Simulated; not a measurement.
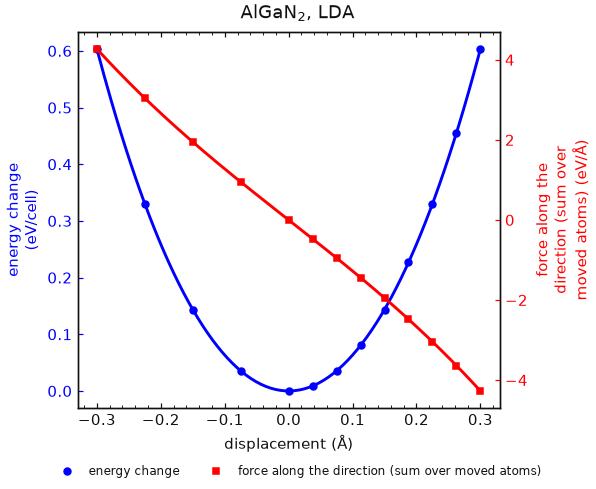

The plot gives the computed energy change and force along the direction (sum over moved atoms) against displacement for AlGaN₂, space group P-4m2 (No. 115).

Starting cell:
```
CELL_PARAMETERS angstrom
3.14088 0.00000 0.00000
0.00000 3.14088 0.00000
0.00000 0.00000 4.42384
ATOMIC_POSITIONS crystal
Al 0.50000 0.50000 0.50000
Ga 0.00000 0.00000 0.00000
N 0.50000 0.00000 0.73826
N 0.00000 0.50000 0.26174
```

Calculation: all atoms of one element of a crystal moved along a line, all else fixed, by plane-wave density functional theory with PAW datasets, free energies less that of the undisturbed cell; scalar-relativistic. Level: LDA, no spin polarisation.

- wave cutoff: 420 eV
- k mesh: 8×8×6
- occupations: Gaussian
- smearing width: 0.05 eV
- k shift: (0, 0, 0) (mesh steps)
- start: as given
- moved element: Ga
- direction: (0, 1, 0) (Cartesian unit vector)

The points at displacement −0.225, −0.075, 0.15 and 0.3 follow from computed ones by symmetry.

Question: Is the starting structure at a minimum along this coordinate?

Answer: Yes: the energy rises on both sides of the starting structure, which is therefore a minimum along this path.

Question: What does the force along the direction (sum over moved atoms) do across the range?

Answer: It falls from 4.27 eV/Å at displacement −0.3000 Å to −4.27 eV/Å at 0.3000 Å, and changes sign near 0.000 Å.

Caveats: reference crystal is not relaxed.

The computed values:

| displacement (Å) | energy change (eV/cell) | force along the direction (sum over moved atoms) (eV/Å) |
| --- | --- | --- |
| −0.3000 | 0.6035 | 4.27 |
| −0.2250 | 0.3302 | 3.04 |
| −0.1500 | 0.1437 | 1.95 |
| −0.0750 | 0.0355 | 0.95 |
| 0.0000 | 0.0000 | 0.00 |
| 0.0375 | 0.0088 | −0.47 |
| 0.0750 | 0.0355 | −0.95 |
| 0.1125 | 0.0803 | −1.44 |
| 0.1500 | 0.1437 | −1.95 |
| 0.1875 | 0.2267 | −2.48 |
| 0.2250 | 0.3302 | −3.04 |
| 0.2625 | 0.4553 | −3.64 |
| 0.3000 | 0.6035 | −4.27 |

Run times: 9 of the runs behind this (LDA single point; inputs of 4 atoms) needed 13 to 21 s of wall time each (median 15 s), on one thread of Intel Xeon at 2.5 GHz (Skylake/Cascade Lake). Launch command: `dft run input.yaml --threads 1 --pin off --max-ram 2560MiB --backend cpu --events-out ev --progress --plain --runs-dir out`. The hosts were shared with other jobs. The program was a development build.
